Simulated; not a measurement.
O

The calculation's input:

```
crystal:
  lattice:
    - [4.0422516979, -0.1150020608, -0.0511314365]
    - [-0.1145443497, 4.0261634352, 0.0]
    - [-1.0645949049, 0.030287725, 2.7914438287]
  atoms:
    - { symbol: O, position: [0.3443815586, 0.679742002, 0.6676107296] }
    - { symbol: O, position: [0.6649141113, 0.6888226747, 0.8271993309] }
    - { symbol: O, position: [0.6556184414, 0.320257998, 0.3323892704] }
    - { symbol: O, position: [0.3350858887, 0.3111773253, 0.1728006691] }
kpoints:
  mp_grid: { grid: [8, 6, 10] }
  band_path:
    path:
      - [0.0, 0.0, 0.0]
      - [0.0, 0.5, 0.0]
      - [0.0, 0.5, 0.5]
      - [0.0, 0.0, 0.5]
      - [-0.5, 0.0, 0.5]
      - [-0.5, 0.5, 0.5]
      - [-0.5, 0.5, 0.0]
      - [-0.5, 0.0, 0.0]
    npoints: 1
hamiltonian:
  xc: pbe
scf:
  occupations: { method: fermi_dirac, width: 0.02 }
  n_extra_bands: 5
output:
  forces: true
  stress: true
  eigenvalues: true
  write_density: true
  write_potential: true
  elf: true
  volumetric_format: npy
```

Command:

```sh
dft run input.yaml --threads 4 --pin off --max-ram 4608MiB --backend cpu --events-out ev --progress --plain --runs-dir out
```

Below, planes, directions and counts refer to the conventional cell (a = 2.99 Å, b = 4.03 Å, c = 4.04 Å, α = 86.74°, β = 68.39°, γ = 88.84°).

Space group P-1; a structure from a database of computed crystals, not necessarily the ambient phase; started from the database structure prototype, which need not be the ambient phase; changed on purpose from its base cell (shear xy strain -5.7%); not relaxed (largest force 0.7 eV/Å); computed pressure about 6 GPa in this cell.

These are results of DFT, PBE, plane waves, PAW, not measurements.

The density is the valence pseudo-density of a PAW calculation; it isn't the true density close to the nuclei.

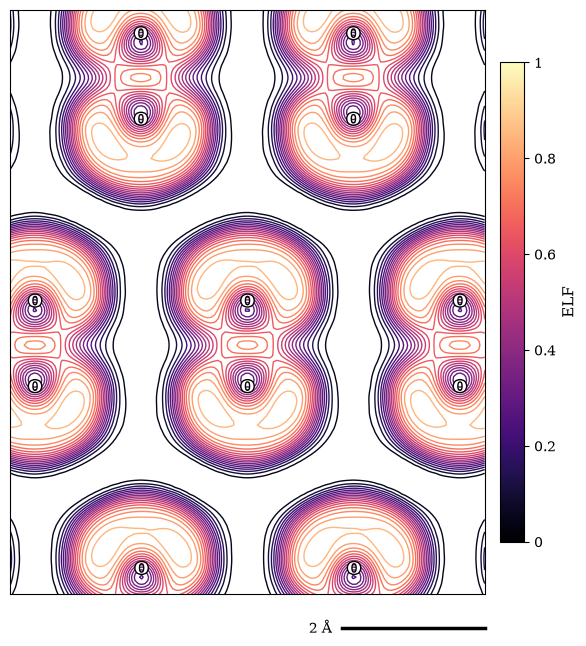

Figure 1. Electron localisation function on the (010) plane of the conventional cell.

What does the map show?

The section cuts through O sites.
O–O (1.20 Å): the ELF peaks at about 0.75 between the atoms (inside overlapping PAW spheres, so only a guide); localised, covalent bonding.
The ELF also peaks beside O, away from the bonds: lone-pair regions.

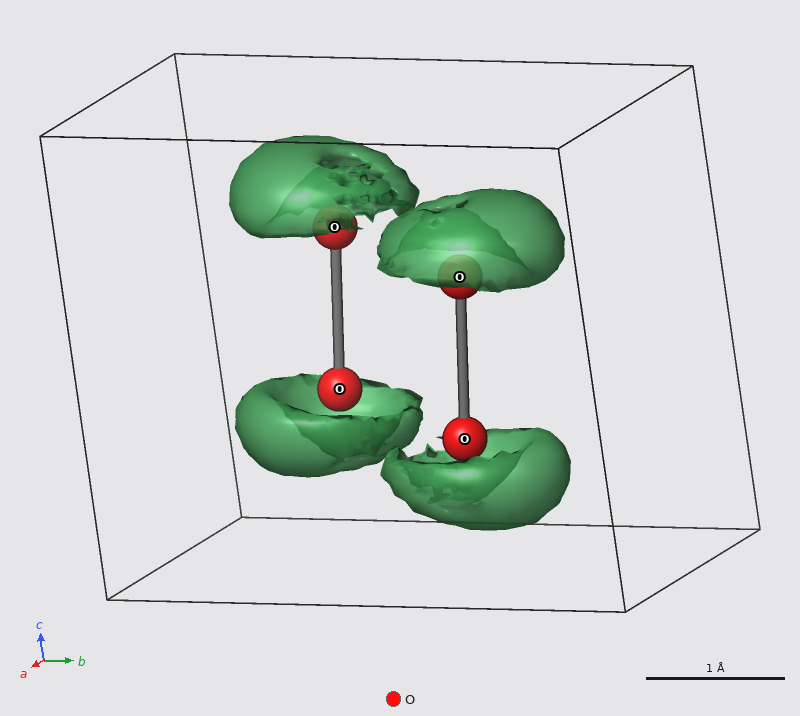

Figure 2. Isosurface of the ELF at 0.85 (green), seen slightly off an axis. Core shells and regions of very low density are left out. Sticks mark near contacts.

What do the ELF domains correspond to?

The ELF exceeds this value in four lobes on O, pointing away from the bonds (lone pairs, which may merge into one lobe), counted in one cell of 4 atoms. Regions shared between cells count once.

Does the calculation give a band gap?

It is gapped, with a Kohn–Sham gap of 0.92 eV on the k-point mesh (the band edges may lie off the mesh, which would make the gap smaller).

Run time: the PBE single point behind this (4 atoms in its input) took 7.1 s (wall time) on 4 threads of AMD EPYC 7571, with a peak memory of 0.49 GiB. The host was shared with other jobs. The program was a development build.
